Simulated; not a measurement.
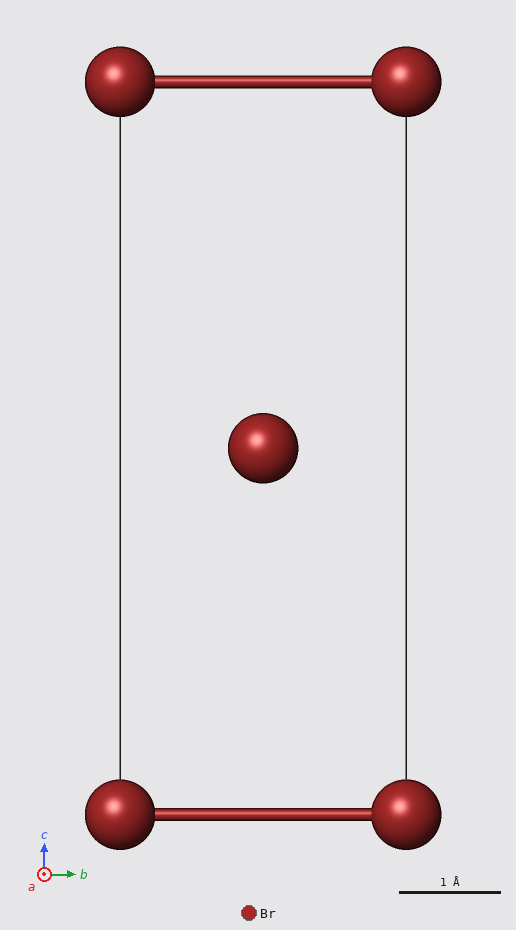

The figure gives a ball-and-stick picture of the atoms, viewed along the a axis. The conventional unit cell is drawn as a box.

The lattice constants are a = 2.855 Å, b = 2.855 Å, c = 7.312 Å, α = 90.00°, β = 90.00°, γ = 90.00°.

The composition is Br.

To which lattice type does it belong?

Body-centred tetragonal.

Describe the bonded network.

The contacts within bonding distance build Br layers parallel to (001).

The cell started as a structure listed in the Materials Project. Atoms and cell were optimised with DFT r2SCAN, scalar-relativistic, plane waves, PAW.

The r2SCAN cell relaxation behind this took 94 s of wall time on one thread (processor not recorded). The program was a development build.
